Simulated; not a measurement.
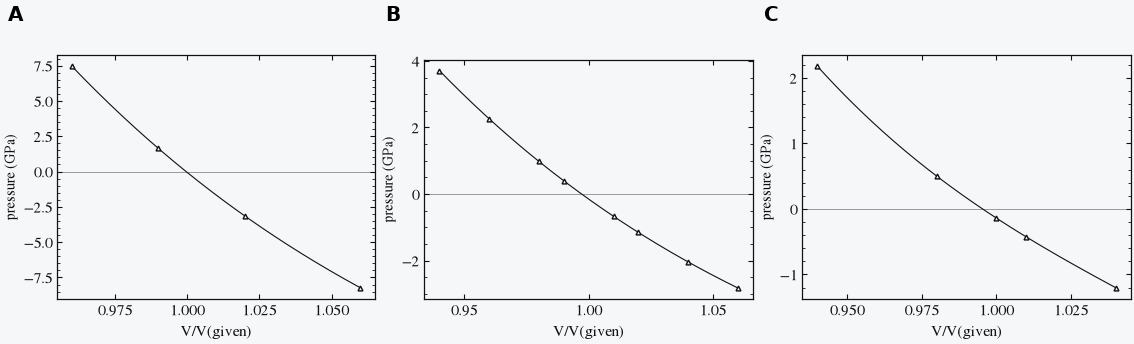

Each panel shows the pressure against V/V(given) for one of these solids: LaTl₃, Pm-3m (No. 221), 27.6 Å³/atom; NaHg₂, P6/mmm (No. 191), 23.6 Å³/atom; TlPd₃, I4/mmm (No. 139), 16.1 Å³/atom.

Calculation: periodic Kohn-Sham DFT of a crystal at fixed atoms, scaled to the stated factor times the given cell; pressure positive in compression, energy less spherical unpolarised free atoms. Level: PBEsol, no spin-orbit coupling.

### Which panel belongs to which solid?

A is TlPd₃ (pressure from −8.2 GPa to 7.5 GPa); B is LaTl₃ (pressure from −2.823 GPa to 3.708 GPa); C is NaHg₂ (pressure from −1.204 GPa to 2.178 GPa).

For LaTl₃, limits of the calculation: field gradient without spin-orbit coupling on heavy atoms; no gap: field gradients move with the k mesh; no spin-orbit coupling on heavy atoms.

For NaHg₂, limits of the calculation: PAW files made with PBE; field gradient without spin-orbit coupling on heavy atoms; no gap: field gradients move with the k mesh; no spin-orbit coupling on heavy atoms; the atomic fractions, and in a volume scan the shape, are frozen while scaling, which makes layered, chain and framework solids too stiff.

For TlPd₃, limits of the calculation: field gradient without spin-orbit coupling on heavy atoms; no gap: field gradients move with the k mesh; no spin-orbit coupling on heavy atoms; the atomic fractions, and in a volume scan the shape, are frozen while scaling, which makes layered, chain and framework solids too stiff.

Timing: 17 timed runs behind this (inputs of 3 to 4 atoms) took 7.8 to 62 s of wall time each (median 22 s), on one thread of Arm Neoverse V1 or Arm Neoverse V2. Launch command: `dft run input.yaml --threads 1 --pin off --max-ram 4096MiB --backend cpu --events-out ev --progress --plain --runs-dir out`. The hosts were shared, and the program was a development build.
